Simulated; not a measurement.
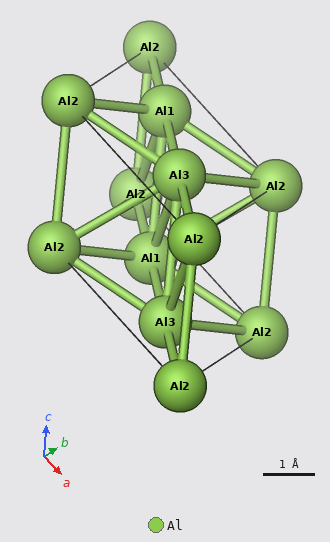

The structure as given in the input (ball-and-stick view of the cell of the calculation, seen slightly off an axis; atoms are numbered from 1 in the order of the input). Near neighbours in the crystal (not all of them lie inside the picture): Al has 12 Al at 2.70 to 2.93 Å.

## Al: a failed or faulty run and its cure

System: Al (C2/m, 3 atoms in the cell).
Method of the first run: DFT, PBE, plane waves, PAW.

The structure derives from a Materials Project entry. Text and figures count atoms from 1; the logs count them from 0 in places.

### Input file, the first run
```yaml
crystal:
  lattice:
    - [4.6804060385, 0.0, -0.0334105106]
    - [-2.3402030192, 4.0534538002, 0.0167052553]
    - [-1.5779489337, 0.0, 2.469383165]
  atoms:
    - { symbol: Al, position: [0.3333333333, 0.6666666667, 0.0] }
    - { symbol: Al, position: [0.0, 0.0, 0.0] }
    - { symbol: Al, position: [0.6666666667, 0.3333333333, 0.0] }
basis:
  ecutwfc: "40 Ry/bohr"
kpoints:
  mp_grid: { grid: [9, 9, 14] }
hamiltonian:
  xc: pbe
scf:
  occupations: { method: gaussian, width: 0.1 }
  max_iter: 80
output:
  forces: true
  eigenvalues: true
  stress: true
```

Launched with:
```bash
dft run input.yaml --threads 4 --pin off --max-ram 8192MiB --backend cpu --events-out ev --progress --plain --runs-dir out
```

Hardware: 4 threads of Arm Neoverse N1, 54 GiB of memory available, shared host.

### Output (the first run)
```
Error: YAML parse error: error: line 11 column 12: unknown unit factor `Ry/bohr`
  --> <input>:11:12
   |
 9 |     - { symbol: Al, position: [0.6666666667, 0.3333333333, 0.0] }
10 | basis:
11 |   ecutwfc: "40 Ry/bohr"
   |            ^ unknown unit factor `Ry/bohr`
12 | kpoints:
13 |   mp_grid: { grid: [9, 9, 14] }
   |
```

**What should be changed in this input?**

This input holds a deliberate fault: a cutoff in the wrong unit (`basis.ecutwfc`). The program refused the input: “YAML parse error: error: line 11 column 12: unknown unit factor `Ry/bohr` --> <input>:11:12 | 9 | - { symbol: Al, position: [0.6666666667, 0.3333333333, 0.0] } 10 | basis: 11 | ecutwfc: "40 Ry/bohr" | ^ unknown unit factor `Ry/bohr` 12 | kpoints: 13 | mp_grid: { grid: [9, 9, 14] } |”

A run of the same system that converges differs from this input as follows (lines with − go, lines with + come):
```diff
-  ecutwfc: "40 Ry/bohr"
+  ecutwfc: 420
-  max_iter: 80
```

### Output, shortened to warnings, some set-up lines, iterations and results (the second run)
```
Basis set: ecut = 420 eV, 901 PW (Γ), exchange–correlation on 64×64×40 points (8 copies of the dense FFT grid, shifted against one another)
Symmetry: 12 space group operations
k-points: 320 of 1134
Initial density: superposition of atomic densities (neutral atoms: chi_scale 0, normalization atom), corrected by the library's trained network
[...]
SCF iter   1: F=—  HF=-1612.361539 eV  |F-HF|=—  |Δ(HF+E_count)|=         —  Δρ=1.02e-3  dr2=5.19e-4  ethr=1.77e-3  ⟨swp⟩=5.6  Hψ=22592  notcnv=0
SCF iter   2: F=—  HF=-1612.361502 eV  |F-HF|=—  |Δ(HF+E_count)|=   3.69e-5  Δρ=6.11e-4  dr2=1.93e-4  ethr=5.77e-6  ⟨swp⟩=1.6  Hψ=5814  notcnv=0
SCF iter   3: F=—  HF=-1612.361464 eV  |F-HF|=—  |Δ(HF+E_count)|=   3.80e-5  Δρ=4.23e-5  dr2=7.36e-7  ethr=2.14e-6  ⟨swp⟩=2.0  Hψ=3769  notcnv=0
SCF iter   4: F=—  HF=-1612.361470 eV  |F-HF|=—  |Δ(HF+E_count)|=   5.87e-6  Δρ=1.23e-5  dr2=5.22e-8  ethr=8.18e-9  ⟨swp⟩=1.3  Hψ=3020  notcnv=0
SCF iter   5: F=-1612.361470 eV  HF=-1612.361470 eV  |F-HF|=1.27e-11  |Δ(HF+E_count)|=   2.72e-8  Δρ=3.82e-7  dr2=6.10e-11  ethr=5.80e-10  ⟨swp⟩=1.0  Hψ=2744  notcnv=0
SCF iter   6: F=-1612.361470 eV  HF=-1612.361470 eV  |F-HF|=2.27e-13  |Δ(HF+E_count)|=  6.59e-12  Δρ=5.44e-8  dr2=1.31e-12  ethr=1.00e-12  ⟨swp⟩=2.0  Hψ=11101  notcnv=0
SCF 1 converged in 6 iterations: F = -1612.361470 eV  dr2 = 1.31e-12
SCF converged after 6 iterations
Free energy (F): -1612.361470 eV
Harris-Foulkes:  -1612.361470 eV  (|F-HF|=2.27e-13)
Internal energy: -1612.356440 eV  (E = F + TS)
E sigma→0 (E₀):  -1612.358955 eV
Entropy (-TS):   -0.005030 eV (-1.677 meV/atom)
Fermi energy:    8.543561 eV
--- Per-component energies (eV) ---
  E_band       = 35.729148
  E_kinetic    = 71.405307
  E_local      = 31.651854  (includes V_loc(G=0)·N_el)
  E_nonlocal   = 31.590444
  E_hartree    = 0.488520
  E_xc         = -120.482288
  E_vxc        = -88.536315  (∫ρ·V_xc dr)
  E_paw        = -1402.451631  (= ΣΔE_a)
  E_vpaw       = -11.359177  (= ΣTr[D̂ρ^β])
  E_aug_tail   = -0.000007  (compensation charges beyond the density's cutoff)
  E_ewald      = -224.558640
  E_smearing   = -0.005030  (= −TS)
  E_closure    = 0.000000  (closes the sum)
  Σ components = -1612.361470   (vs F -1612.361470, Δ=0.00e0)
--- Forces (eV/Å), atoms counted from 1 ---
  atom   1  Al     0.00000000     0.00000000     0.00000000
  atom   2  Al     0.00000000     0.00000000     0.00000000
  atom   3  Al     0.00000000    -0.00000000     0.00000000
  max |Σ_I F_I| component: 5.92e-27 eV/Å
--- Stress (GPa, compression-positive) ---
       10.145517       0.000000      -0.093298
        0.000000      10.437292       0.000000
       -0.093298       0.000000      -0.023772
  P = ⅓ Tr σ = 6.8530 GPa (68.530 kbar)
```

### The two runs side by side

| quantity | the first run | the second run |
| --- | --- | --- |
| outcome | refused | converged |
| free energy per atom (eV) | – | −537.4538 |
| gap on the mesh (eV) | – | 0.00 |
| pressure (GPa) | – | 6.85 |
| volume per atom (Å³) | – | 15.54 |
| largest force (eV/Å) | – | 0.000 |
| SCF iterations | – | 6 |
| irreducible k-points | – | 320 |
| plane waves at Γ | – | 901 |
